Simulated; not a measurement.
Input of the run:

```yaml
crystal:
  lattice:
    - [4.0473293151, 0.0, 0.0]
    - [-2.0236646576, 3.5050900044, 0.0]
    - [0.0, 0.0, 18.05206491]
  atoms:
    - { symbol: In, position: [0.3333333333, 0.6666666667, 0.07739049] }
    - { symbol: In, position: [0.3333333333, 0.6666666667, 0.92260951] }
    - { symbol: In, position: [0.0, 0.0, 0.42260632] }
    - { symbol: In, position: [0.0, 0.0, 0.57739368] }
    - { symbol: Se, position: [0.3333333333, 0.6666666667, 0.35298428] }
    - { symbol: Se, position: [0.3333333333, 0.6666666667, 0.64701572] }
    - { symbol: Se, position: [0.6666666667, 0.3333333333, 0.14699993] }
    - { symbol: Se, position: [0.6666666667, 0.3333333333, 0.85300007] }
hamiltonian:
  xc: pbe
  pseudopotentials: { kind: paw }
kpoints:
  mp_grid: { grid: [8, 8, 2] }
  band_path:
    path:
      - [[0.0, 0.0, 0.0], [0.5, 0.0, 0.0], [0.3333333333, 0.3333333333, 0.0], [0.0, 0.0, 0.0], [0.0, 0.0, 0.5], [0.5, 0.0, 0.5], [0.3333333333, 0.3333333333, 0.5], [0.0, 0.0, 0.5]]
      - [[0.5, 0.0, 0.5], [0.5, 0.0, 0.0]]
      - [[0.3333333333, 0.3333333333, 0.0], [0.3333333333, 0.3333333333, 0.5]]
    npoints: 10
scf:
  occupations: { method: fermi_dirac, width: 0.05 }
  n_extra_bands: 20
output:
  forces: true
  stress: true
  eigenvalues: true
  fatbands: true
```

System: InSe, space group P-6m2, 8 atoms in the cell.

PBE, built-in PAW, no spin polarisation, no spin-orbit coupling, 8×8×2 k mesh, 420 eV cutoff.

What will the band structure and density of states look like? The path is Γ–M–K–Γ–A–L–H–A|L–M|K–H.

A semiconductor. The gap along this path is 0.73 eV and direct: both edges lie at Γ. The top valence level at Γ is a single band, not degenerate (spin aside). The top valence band spans 1.5 eV and the lowest conduction band 1.9 eV. The direct gaps are 3.04 eV at M, 1.73 eV at A and 3.65 eV at K.

Spin-orbit coupling is left out, which matters for In and Se. LDA, GGA and most meta-GGA functionals understate gaps. Most measured crystals of this composition in the Crystallography Open Database have another space group (No. 160).

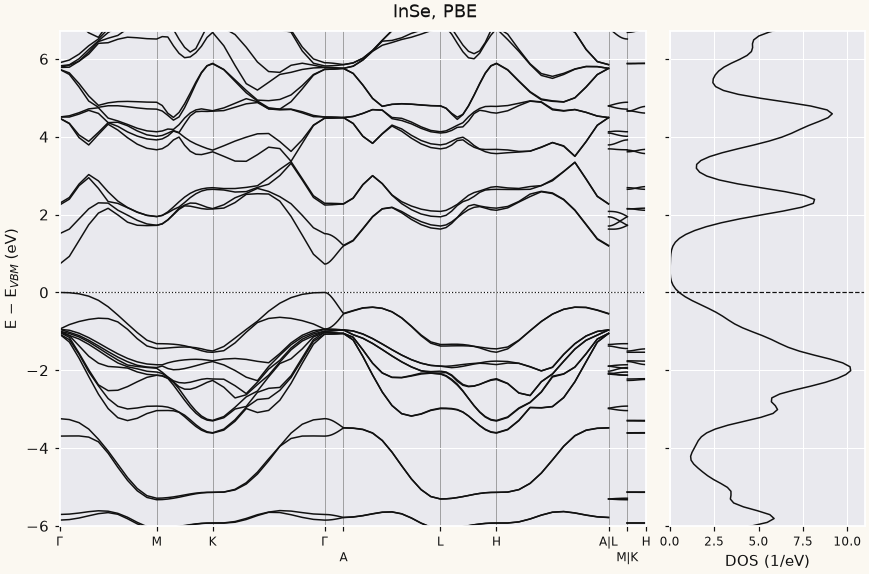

Band structure and density of states. Energies are counted from the top of the valence band. The DOS curve is built from the levels of the k mesh with Gaussians 0.55 eV wide, which also blur the band edges; ripples of that width can come from the mesh.

A run of the PBE band structure behind this (8 atoms in its input) took 64 s on 4 threads of Arm Neoverse V2, with a peak memory of 1.3 GiB. Launch command: `dft run input.yaml --threads 4 --pin off --max-ram 11264MiB --backend cpu --events-out ev --progress --plain --runs-dir out`. The host was shared, and the program was a development build.
